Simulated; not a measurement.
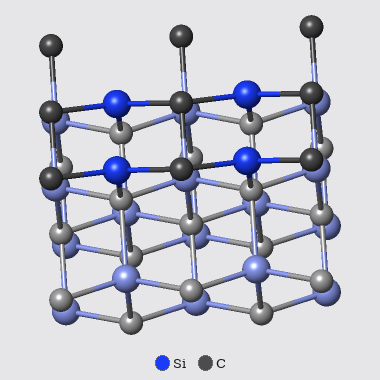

The system is Cl on a SiC(110) slab cut from the F-43m phase, its upper half relaxed before the scan (32 atoms of substrate and one adsorbate in a 2 × 2 cell); the picture shows it without the atoms that are moved over the map. Cl is moved over the surface cell; relaxed at each place: the height of the adsorbate's atoms; substrate rigid; the origin of the map has the adsorbate above C29. Places are given modulo a cell vector. The map is drawn in real space over the plane of the surface. Grid: 4 × 4 points; 12 points were computed and 4 follow by symmetry. Places are given in fractions of the 1 × 1 surface cell. Energies are in eV, from the lowest grid point. Energies and slopes of some neighbouring points disagree (a jump in structure or state, or too coarse a mesh). The magnetic moment jumps between some neighbouring points. Method: DFT PBE, scalar-relativistic, plane waves, PAW. Settings: cutoff 420 eV, k-mesh 5×3×1, gaussian smearing 0.05 eV, spin-polarised.

Range: position of Cl33 along the first surface vector from 0.00 to 0.75; position of Cl33 along the second surface vector from 0.00 to 0.75.

**Predict the map.**

The lowest grid point is at (2/4, 2/4) of the cell vectors [nearest 1 Si at 2.24 Å]. The highest grid point, (2/4, 3/4) of the cell vectors [nearest 2 C at 2.78 Å], lies 1.27 eV above the lowest. At the lowest point the adsorbate has 1 Si at 2.24 Å as nearest neighbours, at the highest 2 C at 2.78 Å. Its relaxed height above the top atom is 1.56 Å at the lowest and 2.03 Å at the highest point.

| second ↓, first → | 0/4 | 1/4 | 2/4 | 3/4 |
| --- | --- | --- | --- | --- |
| 3/4 | 0.42 | 0.95 | 1.27 | 0.95 |
| 2/4 | 0.65 | 0.32 | 0.00 | 0.32 |
| 1/4 | 1.03 | 0.66 | 0.37 | 0.66 |
| 0/4 | 1.04 | 1.06 | 1.22 | 1.06 |

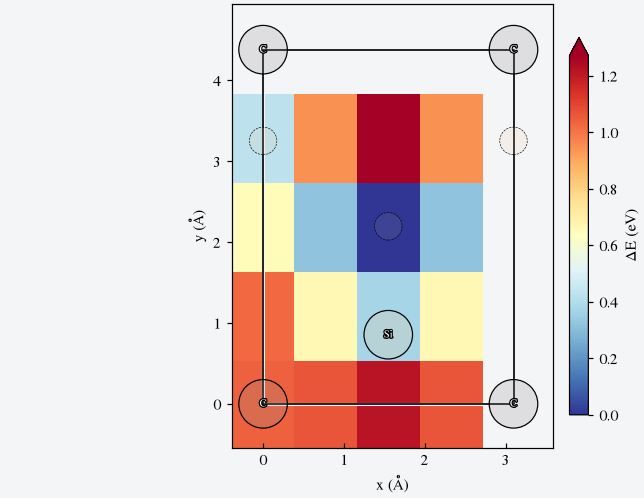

Drawn: one coloured cell a grid point, labelled circles for the atoms of the top layer and small ones for the second layer, the outline of one cell of the plane, one colour for all values above the top of the scale.

Each point was launched as `dft run input.yaml --threads 4 --pin off --max-ram 12288MiB --backend cpu --events-out ev --progress --plain --runs-dir out`. Time for the 12 points that were run: 100 min on 4 threads of Arm Neoverse V1, on a shared host.

PAW datasets: the set soft_1.
